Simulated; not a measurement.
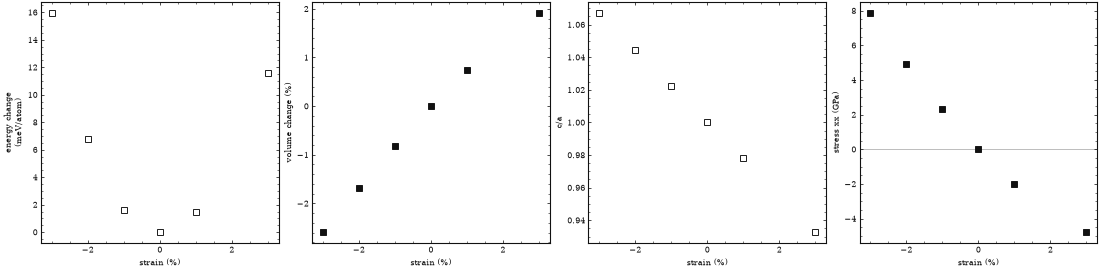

The picture above shows the energy change, volume change, c/a and stress xx against strain for AlNi₃, space group Pm-3m (No. 221).

Cell as given: a = 3.567 Å, b = 3.567 Å, c = 3.567 Å, α = 90.00°, β = 90.00°, γ = 90.00°; 4 atoms.

How it was computed, with an electronic-structure code: energy, stress and cell of a relaxed crystal along a series of strains, atoms and what the cell freedom names relaxed within the symmetry; stress is positive in compression; plane waves with PAW datasets, Γ-centred k mesh; energies extrapolated to zero smearing. Level: PBE, collinear spin.

| setting | value |
| --- | --- |
| wave cutoff | 420 eV |
| k mesh | 14×14×14 |
| occupations | Gaussian |
| smearing width | 0.1 eV |
| strain kind | biaxial in the ab plane |
| cell freedom | length and tilt of c free |

The stress yy equals the stress xx.

The point at strain 2 % is left out of the plot. What does the calculation give there?

```tsv
strain (%)	energy change (meV/atom)	volume change (%)	c/a	stress xx (GPa)
2	5.54	1.41	0.9556	-3.59
```

Wall-clock times with 4 atoms in the input: PBE single point, 21 s; PBE cell relaxation (6 runs), 3.8 to 4.7 min each. They ran on one thread of virtual AMD Turin (Zen 5). The times give a sense of scale, and aren't a controlled comparison. The hosts were shared, and the program was a development build.
